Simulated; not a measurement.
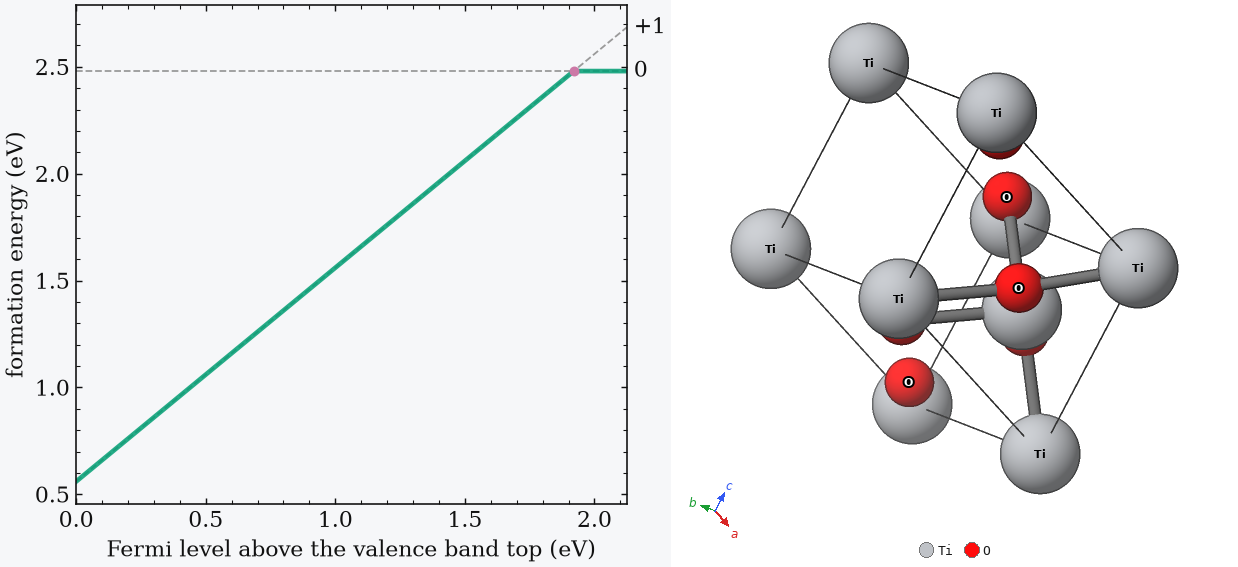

The picture above shows the formation energy of each charge state against the Fermi level for V on Ti in TiO₂. The thick line follows the lowest charge state; the axis spans the host's computed gap. The cell is drawn beside the plot.

The given structure:
```xyz
6
Lattice="-1.8996 1.8996 4.8489 1.8996 -1.8996 4.8489 1.8996 1.8996 -4.8489" Properties=species:S:1:pos:R:3 pbc="T T T"
Ti    0.0000    0.0000    0.0000
Ti    0.0000    1.8996    2.4245
O     0.0000    1.8996    4.4270
O     0.0000    0.0000    2.0026
O     0.0000    1.8996    0.4219
O     0.0000    0.0000    7.6952
```

Computed with an electronic-structure code: plane-wave DFT with PAW datasets, no spin-orbit coupling: charge states of a defect in a supercell, each relaxed, energies with the Fermi level at the host's valence band top, point-charge and alignment terms added, levels over that top; states with a carrier in a band of the host get no energy and no level, and a charge is named only where none of them lies lower; host gap over the whole zone. Level: PBE.

host atoms in supercell 30; wave cutoff 420 eV; k mesh 2×2×2; k shift (0.5, 0.5, 0.5) (mesh steps); xc grid 2; gaussian smearing 0.02 eV; start displacement 0 Å; electrons started on no chosen atoms; host gap 2.124 eV.

Where do the charge transition levels lie?

Answer. The stable charge changes at 1.92 eV (+1/0) above the valence band top.

Which charge is stable in p-type, intrinsic and n-type conditions?

Answer. Of the charges run, the lowest is +1 at the valence band top, +1 at mid-gap and 0 at the conduction band bottom, 2.12 eV higher.

What is the formation energy at mid-gap?

Answer. With the Fermi level at mid-gap the formation energy is 1.6 eV against the elements' standard states.

Keep in mind: net starting moment lost; no random start, atoms held to the supercell's symmetry; small supercell.

Wall-clock times with 30 atoms in the input: PBE single point, 3.3 s; PBE relaxation (2 runs), 66 to 67 s each. They ran on 8 threads of Arm Neoverse V1. Launch command: `dft run input.yaml --threads 8 --pin off --max-ram 16384MiB --backend cpu --events-out ev --progress --plain --runs-dir out`. This isn't a like-for-like benchmark. The machines were shared, and the program was a development build.
